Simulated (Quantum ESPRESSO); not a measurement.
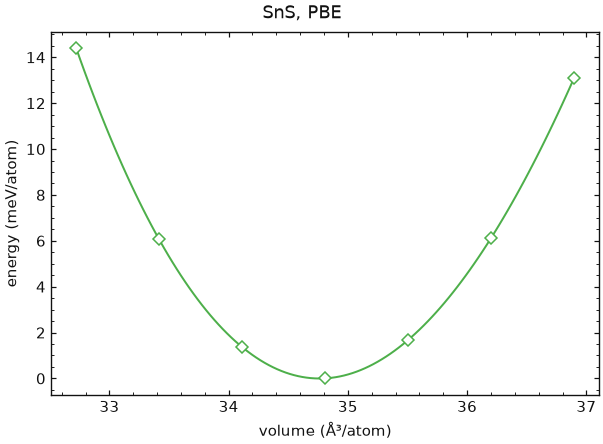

Plotted: energy against volume for SnS, space group F-43m (No. 216).

Structure:
```yaml
crystal:
  lattice:
    - [0.00000, 3.26514, 3.26514]
    - [3.26514, 0.00000, 3.26514]
    - [3.26514, 3.26514, 0.00000]
  atoms:
    - { symbol: Sn, position: [0.00000, 0.00000, 0.00000] }
    - { symbol: S, position: [0.25000, 0.25000, 0.25000] }
```

Calculation (Quantum ESPRESSO 7.5): plane-wave DFT, no spin polarisation; energies at scaled volumes of the given cell, shape and fractions fixed, counted from the fit's minimum, third-order Birch-Murnaghan fit. Level: PBE.

- k mesh: 7×7×7
- occupations: Fermi–Dirac
- smearing width: 0.05 eV
- potentials: SSSP 1.3 efficiency PBE
- wave cutoff: 816.3 eV
- density cutoff: 6531 eV

This calculation gives: equilibrium volume 34.76 Å³/atom and bulk modulus 35.1 GPa.

Now S is replaced by Te on all its sites, which gives SnTe in the same structure. What happens?

The equilibrium volume rises from 34.76 to 46.95 Å³/atom (+35 %) and the bulk modulus falls from 35.1 to 24.4 GPa (−30 %).

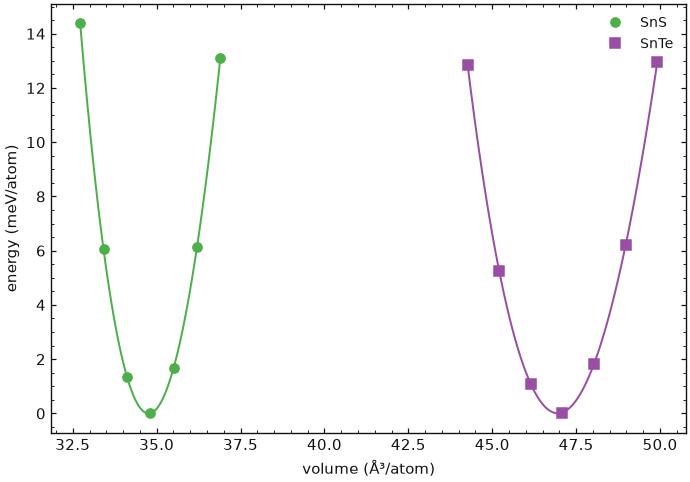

The two results together.

V0 and the bulk modulus come from third-order Birch–Murnaghan fits.

Of two timed runs behind this (PBE equation of state; inputs of 2 atoms), the shorter took 2.1 min of wall time and the longer 2.5 min, on one thread of AMD EPYC 9R45 (Zen 5). Launch command: `OMP_NUM_THREADS=1 pw.x -in pw.in > pw.out`. The hosts were shared with other jobs, which can slow a run.
